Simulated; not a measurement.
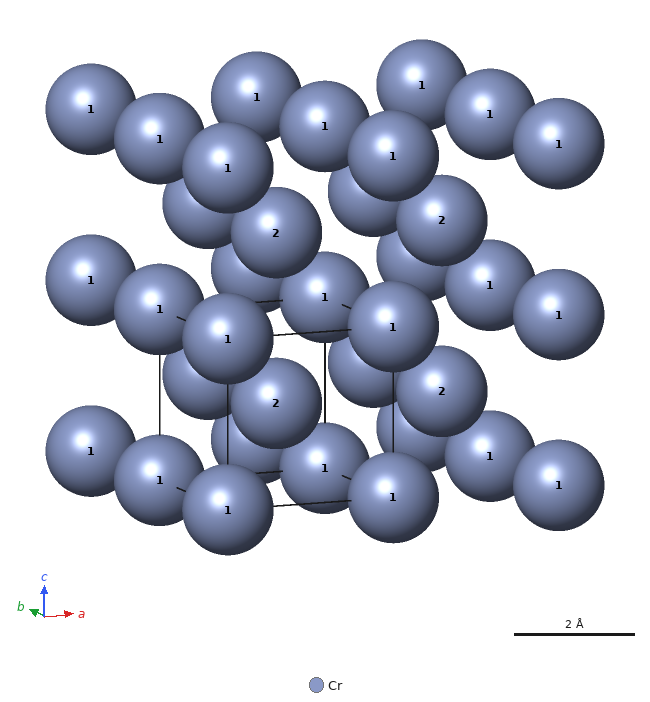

Fig. 1: The input geometry (spheres-only view of the cell of the calculation, repeated 2 × 2 × 2, seen slightly off an axis; atoms are numbered from 1 in the order of the input).

**Cr: single-point calculation**

Cr (I4/mmm, 2 atoms in the cell), computed with DFT, LDA, all-electron LAPW, scalar-relativistic, spin-polarised.

The structure derives from a Materials Project entry. It belongs to a series of runs on one base structure; here: stretched by -2 % along [0.0, 0.0, 1.0] at fixed volume; collinear moments without spin-orbit coupling, LAPW. Figures and captions count atoms from 1; the log counts them from 0 in places.

**The program's output**
```
settings of this run that can trade accuracy for cost: output.eigenvalues: false. Do not mix this run's numbers with those of runs without the same settings; the input reference describes each key
LAPW: plane waves up to 10.269 Å⁻¹, error target 2.5e-5 eV per atom; small_component_spin mean_spin; Cr in spheres of 1.286 Å, 14 of its electrons in bands, Dirac shells [] (how accurate: hamiltonian.pseudopotentials.lapw.basis_error, Limitations)
Engine: dft, x86_64-unknown-linux-gnu
Pseudopotentials: kind: all_electron
Pseudopotential: Cr, LAPW, valence charge 14, lapw/all_electron/scalar/gaussian/Cr, Koelling and Harmon's equation, gaussian nucleus
Functional definition: SPW92
  exchange = slater_x
  correlation = pw_c
Crystal: 2 atoms, lattice volume = 26.169 Å³
Basis set: ecut = 401.79564795773683 eV, 461 PW (Γ), exchange–correlation at level 2
Bands: 20, of which v1, the nominal top of the filled ones, is band 14 counted from 1 (13 counted from 0)
Symmetry: 16 space group operations
Space group: P4/mmm (ITA 123), of the structure as read, at distance tolerance 3.0e-5 Å
Magnetic group: BNS 123.350 (UNI 1010), of the structure as read, at distance tolerance 3.0e-5 Å
k-points: 75 of 512
Non-local potential: Cr, projectors of the file, none
Initial density: superposition of atomic densities (chi_scale 0.1, normalization cell)
Starting moments: Σ|m| = 2.4 μB on 2 of 2 sites
Starting magnetic order: antiferromagnet; a translation exchanges its spin sublattices: spin-degenerate at every k-point
Initial wavefunctions: plane waves of lowest kinetic energy (no species holds an atomic orbital)
Functional: x = slater, c = lda
iter 1 solved again at ethr=3.14e-3 eV; its pass at ethr=1.00e-1 eV (dr2=8.79e-1 eV) is discarded
SCF iter   1: F=—  HF=-57085.489766 eV  |F-HF|=—  |Δ(HF+E_count)|=         —  Δρ=4.24e-2 (↑4.24e-2 ↓4.24e-2)  dr2=8.82e-1  dr2_m=4.71e-2  M=0.000 μB ∫|m|=1.406 μB  β_m=0.30  ethr=3.14e-3  ⟨swp⟩=2.0  Hψ=9754  notcnv=0
preconditioner: auto → none  [metal: Δε(μ)=0.030 eV  Ē_g=5.171 eV  σ=0.050 eV  W_gap=0.15  n_scr=6 (ndim 8)  ℏωp=25.1 eV  f_vac=0.000  D(μ)=0.91/eV (n_scr^D=6)  sad-step TF]
SCF iter   2: F=—  HF=-57081.967194 eV  |F-HF|=—  |Δ(HF+E_count)|=    3.52e0  Δρ=1.32e-2 (↑1.32e-2 ↓1.32e-2)  dr2=1.08e-1  dr2_m=1.32e-4  M=0.000 μB ∫|m|=1.820 μB  β_m=0.30  ethr=3.14e-3  ⟨swp⟩=3.0  Hψ=5005  notcnv=0
SCF iter   3: F=—  HF=-57081.880031 eV  |F-HF|=—  |Δ(HF+E_count)|=         —  Δρ=7.29e-3 (↑7.29e-3 ↓7.29e-3)  dr2=3.27e-2  dr2_m=5.68e-4  M=0.000 μB ∫|m|=1.894 μB  β_m=1.00  ethr=3.84e-4  ⟨swp⟩=2.0  Hψ=4568  notcnv=0  defer=1
the basis was enlarged: its passes take 4.3 MiB over the memory plan, 4 of 4 planned eigensolver slots
iter 4 solved again at ethr=2.46e-6 eV; its pass at ethr=1.17e-4 eV (dr2=6.89e-4 eV) is discarded
SCF iter   4: F=—  HF=-57081.845349 eV  |F-HF|=—  |Δ(HF+E_count)|=   3.47e-2  Δρ=2.21e-3 (↑2.21e-3 ↓2.21e-3)  dr2=6.88e-4  dr2_m=9.25e-4  M=0.000 μB ∫|m|=1.982 μB  β_m=1.00  ethr=2.46e-6  ⟨swp⟩=2.0  Hψ=7118  notcnv=0
SCF iter   5: F=—  HF=-57081.846715 eV  |F-HF|=—  |Δ(HF+E_count)|=   1.37e-3  Δρ=2.19e-3 (↑2.19e-3 ↓2.19e-3)  dr2=4.66e-5  dr2_m=1.13e-3  M=0.000 μB ∫|m|=2.080 μB  β_m=1.00  ethr=2.46e-6  ⟨swp⟩=2.2  Hψ=4255  notcnv=0
SCF iter   6: F=—  HF=-57081.848457 eV  |F-HF|=—  |Δ(HF+E_count)|=   1.74e-3  Δρ=1.79e-3 (↑1.79e-3 ↓1.79e-3)  dr2=1.17e-5  dr2_m=7.65e-4  M=0.000 μB ∫|m|=2.160 μB  β_m=1.00  ethr=1.66e-7  ⟨swp⟩=3.0  Hψ=4705  notcnv=0
SCF iter   7: F=—  HF=-57081.849790 eV  |F-HF|=—  |Δ(HF+E_count)|=   1.33e-3  Δρ=1.69e-3 (↑1.69e-3 ↓1.69e-3)  dr2=2.72e-6  dr2_m=6.88e-4  M=0.000 μB ∫|m|=2.236 μB  β_m=1.00  ethr=4.20e-8  ⟨swp⟩=3.0  Hψ=4711  notcnv=0
SCF iter   8: F=—  HF=-57081.850923 eV  |F-HF|=—  |Δ(HF+E_count)|=   1.13e-3  Δρ=1.42e-3 (↑1.42e-3 ↓1.42e-3)  dr2=1.49e-7  dr2_m=4.86e-4  M=0.000 μB ∫|m|=2.301 μB  β_m=1.00  ethr=9.73e-9  ⟨swp⟩=3.1  Hψ=4856  notcnv=0
SCF iter   9: F=—  HF=-57081.851753 eV  |F-HF|=—  |Δ(HF+E_count)|=   8.30e-4  Δρ=1.24e-3 (↑1.24e-3 ↓1.24e-3)  dr2=5.71e-7  dr2_m=3.71e-4  M=0.000 μB ∫|m|=2.357 μB  β_m=1.00  ethr=5.31e-10  ⟨swp⟩=3.9  Hψ=5497  notcnv=0
SCF iter  10: F=—  HF=-57081.852373 eV  |F-HF|=—  |Δ(HF+E_count)|=   6.20e-4  Δρ=1.06e-3 (↑1.06e-3 ↓1.06e-3)  dr2=2.87e-7  dr2_m=2.68e-4  M=0.000 μB ∫|m|=2.405 μB  β_m=1.00  ethr=5.31e-10  ⟨swp⟩=3.9  Hψ=5389  notcnv=0
SCF iter  11: F=—  HF=-57081.852816 eV  |F-HF|=—  |Δ(HF+E_count)|=   4.43e-4  Δρ=8.80e-4 (↑8.80e-4 ↓8.80e-4)  dr2=2.14e-8  dr2_m=1.86e-4  M=0.000 μB ∫|m|=2.444 μB  β_m=0.30  ethr=5.31e-10  ⟨swp⟩=3.8  Hψ=5144  notcnv=0
Mixer restart at iter 11: flushing history
spin-set hold released at iteration 11 (site moments contracting): the magnetisation degrees of freedom join the quasi-Newton model from the next iteration; the mixer history was flushed
SCF iter  12: F=—  HF=-57081.852915 eV  |F-HF|=—  |Δ(HF+E_count)|=   9.90e-5  Δρ=8.41e-4 (↑8.41e-4 ↓8.41e-4)  dr2=7.20e-8  dr2_m=1.70e-4  M=0.000 μB ∫|m|=2.454 μB  β_m=0.10  ethr=7.64e-11  ⟨swp⟩=3.3  Hψ=4922  notcnv=0
SCF iter  13: F=—  HF=-57081.853208 eV  |F-HF|=—  |Δ(HF+E_count)|=   2.93e-4  Δρ=6.79e-4 (↑6.79e-4 ↓6.79e-4)  dr2=1.42e-7  dr2_m=1.10e-4  M=0.000 μB ∫|m|=2.487 μB  β_m=0.14  ethr=7.64e-11  ⟨swp⟩=4.0  Hψ=5684  notcnv=0
SCF iter  14: F=—  HF=-57081.853622 eV  |F-HF|=—  |Δ(HF+E_count)|=   4.14e-4  Δρ=3.68e-4 (↑3.68e-4 ↓3.68e-4)  dr2=6.16e-6  dr2_m=3.00e-5  M=0.000 μB ∫|m|=2.542 μB  β_m=0.68  ethr=7.64e-11  ⟨swp⟩=4.3  Hψ=5883  notcnv=0
SCF iter  15: F=—  HF=-57081.853799 eV  |F-HF|=—  |Δ(HF+E_count)|=   1.77e-4  Δρ=5.37e-5 (↑5.37e-5 ↓5.37e-5)  dr2=1.36e-6  dr2_m=7.98e-8  M=0.000 μB ∫|m|=2.640 μB  β_m=0.49  ethr=7.64e-11  ⟨swp⟩=4.7  Hψ=6084  notcnv=0
SCF iter  16: F=—  HF=-57081.853792 eV  |F-HF|=—  |Δ(HF+E_count)|=   6.75e-6  Δρ=5.92e-6 (↑5.92e-6 ↓5.92e-6)  dr2=4.26e-9  dr2_m=5.31e-9  M=0.000 μB ∫|m|=2.630 μB  β_m=0.74  ethr=7.64e-11  ⟨swp⟩=3.9  Hψ=5199  notcnv=0
SCF iter  17: F=—  HF=-57081.853792 eV  |F-HF|=—  |Δ(HF+E_count)|=   3.45e-8  Δρ=1.39e-6 (↑1.39e-6 ↓1.39e-6)  dr2=2.12e-10  dr2_m=3.54e-10  M=0.000 μB ∫|m|=2.628 μB  β_m=0.87  ethr=1.52e-11  ⟨swp⟩=3.0  Hψ=4694  notcnv=0
SCF iter  18: F=-57081.853792 eV  HF=-57081.853792 eV  |F-HF|=7.28e-12  |Δ(HF+E_count)|=   2.74e-9  Δρ=1.84e-7 (↑1.84e-7 ↓1.84e-7)  dr2=6.25e-12  dr2_m=6.17e-12  M=0.000 μB ∫|m|=2.628 μB  ethr=1.00e-12  ⟨swp⟩=3.0  Hψ=4645  notcnv=0
SCF 1 converged in 18 iterations: F = -57081.853792 eV  dr2 = 6.25e-12
```

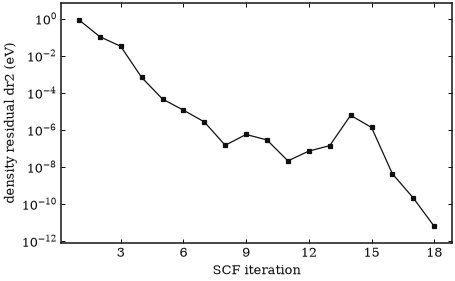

Fig. 2: Convergence of the self-consistent field: density residual dr2 against the SCF iteration. The residual falls unevenly and jumps up by a factor of two or more 3 times on the way down.

```
SCF converged after 18 iterations
Magnetization: 0.0000 μB (14.0000 up, 14.0000 down)
Absolute magnetization: 2.6284 μB (∫|ρ↑−ρ↓|)
Spin contamination: 0.6149 ħ² per cell (⟨S²⟩ above its minimum at these occupations)
Per-site moments (μB) at R_I (Å): [(-1.277930694021828, 1.2858316982431972), (1.277930694021828, 1.2858316982431972)]
Free energy (F): -57081.853792 eV
Harris-Foulkes:  -57081.853792 eV  (|F-HF|=7.28e-12)
Internal energy: -57081.847054 eV  (E = F + TS)
E sigma→0 (E₀):  -57081.850423 eV
Entropy (-TS):   -0.006738 eV (-3.369 meV/atom)
Fermi energy:    16.912962 eV
--- Per-component energies (eV) ---
  E_band       = -347.828925
  E_kinetic    = 57702.868993
  E_xc         = -2541.944288
  E_electrostatic = -112242.771759  (all electrons and nuclei)
  E_smearing   = -0.006738  (= −TS)
  E_closure    = 0.000000  (closes the sum)
  E_atoms      = -57061.099246  (free atoms, spherical and without spin; not in F)
  Σ components = -57081.853792   (vs F -57081.853792, Δ=0.00e0)
  Basis errors (estimates in eV, not in F): energy 5.4e-6 per atom: plane waves 4.4e-6 (2.3e-6 summed), levels above the bands 3.8e-23, relativity 4.1e-9, radial functions 8.9e-7, core shells 3.0e-8; eigenvalues (radial functions only) 4.4e-8; not estimated: angular momenta, meshes, grids; target (lapw.basis_error) 2.5e-5; muffin-tin radii Cr 1.286 Å
settings of this run that can trade accuracy for cost: output.eigenvalues: false. Do not mix this run's numbers with those of runs without the same settings; the input reference describes each key
```

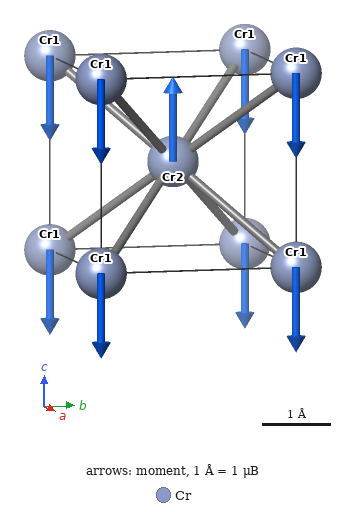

Fig. 3: Magnetic moments of the sites as blue arrows (ball-and-stick view of the cell of the calculation, seen slightly off an axis; atoms are numbered from 1 in the order of the input); small moments hardly show. The run is collinear, so the axis drawn is arbitrary. Site moments: Cr1 (−1.28 μB); Cr2 (1.28 μB). They are counted near the atoms and needn't add up to the moment of the cell.

The run was set up as follows.

**Input**
```yaml
crystal:
  lattice:
    - [2.9990412382, 0.0, 0.0]
    - [0.0, 2.9990412382, 0.0]
    - [0.0, 0.0, 2.909521368]
  atoms:
    - { symbol: Cr, position: [0.0, 0.0, 0.0], spin: -1.2 }
    - { symbol: Cr, position: [0.5, 0.5, 0.5], spin: 1.2 }
magnetization:
  spin_polarized: true
kpoints:
  mp_grid: { grid: [8, 8, 8] }
scf:
  occupations: { method: fermi_dirac, width: 0.05 }
  convergence: { dr2_threshold: 1.0e-09 }
  lower_state_search: "off"
hamiltonian:
  xc: lda
  pseudopotentials: { kind: all_electron, lapw: { basis_error: 2.5e-05 } }
output:
  eigenvalues: false
checkpoint:
  write: state
  compress: false
  write_every: 100000
```

Run as:
```bash
dft run input.yaml --threads 4 --pin off --max-ram 8192MiB --backend cpu --events-out ev --progress --plain --runs-dir out
```

**Summary**

```tsv
quantity	value
outcome	converged
space group (tolerance 0.01 Å)	I4/mmm (139)
electrons in bands	28
free energy	−57081.8538 eV
Fermi energy	16.913 eV
net moment of the cell	0.00 μB
integrated absolute moment	2.63 μB
hardware	4 threads of AMD EPYC (Zen 5), 16 GiB of memory available, shared host
wall time	3.9 s (CPU time 14 s)
peak memory	0.72 GiB
```
